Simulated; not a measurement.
System: AlN, space group F-43m (No. 216).

Starting cell:
```yaml
crystal:
  lattice:
    - [4.36980, 0.00000, 0.00000]
    - [0.00000, 2.18490, -2.18490]
    - [0.00000, 6.55470, 6.55470]
  atoms:
    - { symbol: Al, position: [0.00000, 0.00000, 0.24998] }
    - { symbol: Al, position: [0.50000, 0.50000, 0.41665] }
    - { symbol: Al, position: [0.00000, 0.00000, 0.58332] }
    - { symbol: Al, position: [0.50000, 0.50000, 0.74998] }
    - { symbol: Al, position: [0.00000, 0.00000, 0.91665] }
    - { symbol: Al, position: [0.50000, 0.50000, 0.08332] }
    - { symbol: N, position: [0.75000, 0.00000, 0.41665] }
    - { symbol: N, position: [0.25000, 0.50000, 0.58332] }
    - { symbol: N, position: [0.75000, 0.00000, 0.74998] }
    - { symbol: N, position: [0.25000, 0.50000, 0.91665] }
    - { symbol: N, position: [0.75000, 0.00000, 0.08332] }
    - { symbol: N, position: [0.25000, 0.50000, 0.24998] }
```

Calculation: rigid opening of a crystal across a plane by lengthening cell vector c along the normal, one cut a cell, unrelaxed, by plane-wave density functional theory with PAW datasets, free energies less that of the undisturbed cell; scalar-relativistic. Level: r2SCAN, no spin polarisation.

- wave cutoff: 500 eV
- k mesh: 5×7×3
- occupations: Gaussian
- smearing width: 0.05 eV
- k shift: (0, 0, 0) (mesh steps)
- start: relaxed
- height of the cut: 0 (fraction of cell vector c)

What does the calculation give for the separation energy and traction against opening? The opening takes the values −0.30, −0.15, 0.00, 0.25, 0.50, 0.75, 1.00, 1.50, 2.00, 3.00, 4.50, 6.00 Å.

The energy levels off at about 6230 mJ/m², the work of separating the two rigid halves, or 3120 mJ/m² for each new face on average. The energy rises on both sides of the starting structure, which is therefore a minimum along this path. The separation energy is 1519.3 mJ/m² at opening −0.30 Å and 6231.9 mJ/m² at 6.00 Å; the lowest computed point is at opening 0.00 Å (0.0 mJ/m²). The traction goes from −120 GPa at opening −0.30 Å to 0 GPa at 6.00 Å, not monotonically, with a high of 45 GPa at 0.50 Å.

```tsv
opening (Å)	separation energy (mJ/m²)	traction (GPa)
-0.30	1519.3	-120
-0.15	315.8	-46
0.00	0.0	0
0.25	537.1	36
0.50	1597.1	45
0.75	2703.2	42
1.00	3661.7	34
1.50	4973.3	19
2.00	5637.3	9
3.00	6099.9	2
4.50	6219.7	0
6.00	6231.9	0
```

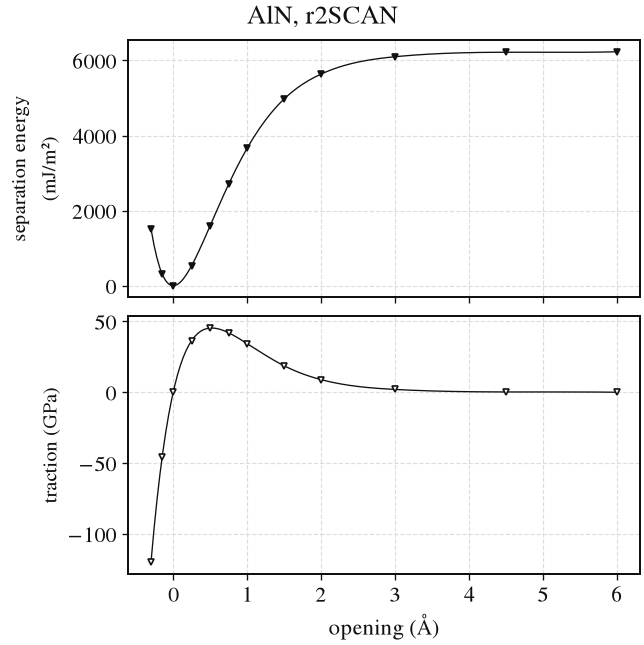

Caveats: odd k mesh can miss points on the zone edge.

Cost: 12 of the runs behind this (r2SCAN single point; inputs of 12 atoms) took 10 to 22 s of wall time each (median 16 s), on 2 threads of Intel Xeon Platinum 8259CL (Skylake/Cascade Lake). Launch command: `dft run input.yaml --threads 2 --pin off --max-ram 5120MiB --backend cpu --events-out ev --progress --plain --runs-dir out`. The hosts were shared with other jobs. The program was a development build.
